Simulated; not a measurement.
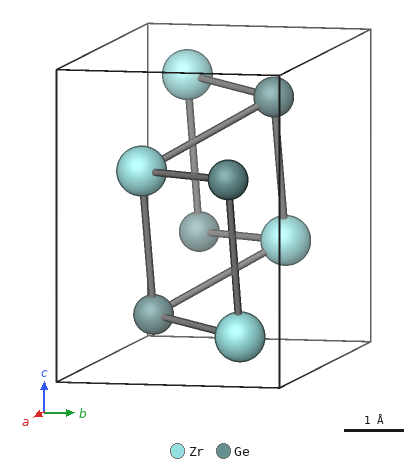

The image is a ball-and-stick drawing of a crystal, viewed slightly off an axis. Thin lines show the conventional unit cell, with boundary atoms drawn in all their periodic places. Cell: a = 7.11 Å, b = 3.94 Å, c = 5.42 Å, α = 90.00°, β = 90.00°, γ = 90.00°.

The structure comes from a structure listed in the Materials Project. Earlier steps of the study may have refined or changed the cell and positions. It was run through an electronic-structure code as a DFT input.

### Summary of the structure:

The compound is ZrGe. Space group: Pnma (No. 62). Lattice: primitive orthorhombic. Counting shared atoms by their share gives 4 Zr, 4 Ge, or 8 atoms. Zr is linked to seven Ge at about 2.8 to 3.1 Å. The Ge atoms are each bonded to seven Zr and two Ge (about 2.8 to 3.1 Å to Zr, 2.7 Å to Ge). Not all metal-metal contacts are counted. The bonds build a three-dimensional framework.

All computed values are from DFT PBE, scalar-relativistic, plane waves, PAW. Settings: E_cut = 420 eV, a 6×10×8 k-point mesh, Gaussian smearing of 0.1 eV, no spin polarisation.

### What does the calculation say: metal or gapped?

A metal: bands cross the Fermi level.

### What charge does Bader's analysis assign to each element?

Zr +1.23 e; Ge -1.23 e.

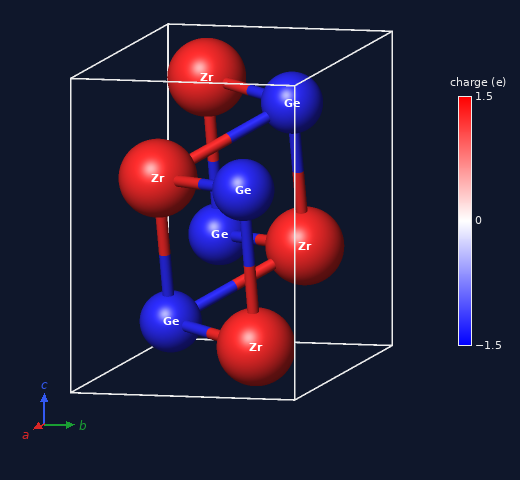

The atoms coloured by those charges. The run's cell of 8 atoms is drawn.

### Is the structure in equilibrium?

Yes. The largest force is 0.01 eV/Å. The pressure is 0.0 GPa, close to zero.

Cost: the PBE single point behind this (8 atoms in its input) took 4.9 min of wall time on one thread of Intel Xeon at 2.7 GHz, with a peak memory of 1.6 GiB. The command was `dft run input.yaml --threads 1 --pin off --max-ram 2560MiB --backend cpu --events-out ev --progress --plain --runs-dir out`. The host was shared, so the time is rough. The program was a development build.
